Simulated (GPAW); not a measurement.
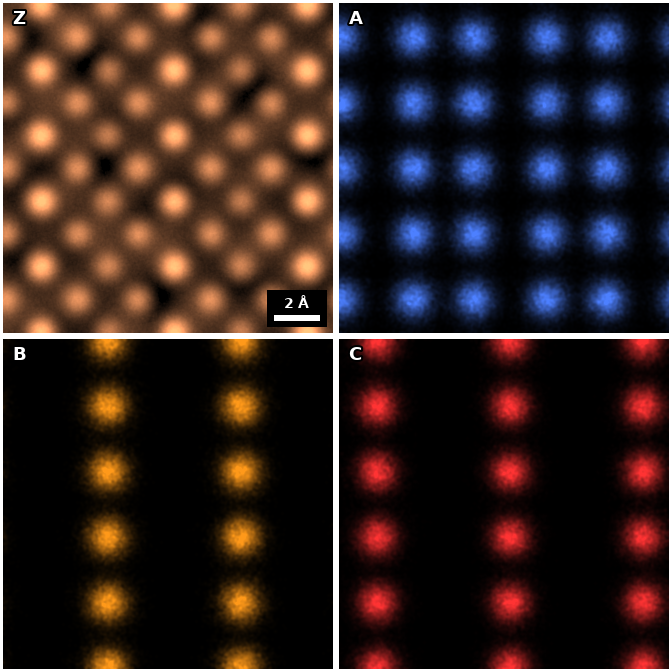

ZnCdSe₂ (P-4m2, No. 115) along [110]. Panel Z: Simulation: incoherent imaging, intensity Z^1.7 per atom, probe width 0.97 Å, thin sample. The display is stretched by a gamma of 0.65; percentages refer to the linear signal. Shot noise and the speckle of an amorphous layer were added. The other panels are simulated element maps (the number of atoms of one element along the beam, blurred by 1.3 Å, with counting noise; each on its own scale, no channelling). Model: a cell listed in the Materials Project, as set up for an electronic-structure calculation.

```cif
data_structure
_symmetry_space_group_name_H-M 'P-4m2'
_symmetry_Int_Tables_number 115
_cell_length_a 4.1505
_cell_length_b 4.1505
_cell_length_c 5.9620
_cell_angle_alpha 90.000
_cell_angle_beta 90.000
_cell_angle_gamma 90.000
_cell_volume 102.70
loop_
_atom_site_label
_atom_site_type_symbol
_atom_site_symmetry_multiplicity
_atom_site_Wyckoff_symbol
_atom_site_fract_x
_atom_site_fract_y
_atom_site_fract_z
_atom_site_occupancy
Cd1 Cd 1 a 0.00000 0.00000 0.00000 1
Se1 Se 2 g 0.50000 0.00000 0.27392 1
Zn1 Zn 1 c 0.50000 0.50000 0.50000 1
```

Q: Which element does each lettered map show?

A: Se, B: Zn, C: Cd. The projected cell (2.93 × 5.96 Å, 90°) holds 4 columns: 2 of Se, 1 of Cd and 1 of Zn. No column is shared by two of the mapped elements.

Cost: the PBE single point behind this (4 atoms in its input) took 60 s on one thread of Arm Neoverse V1. The host was shared with other jobs.
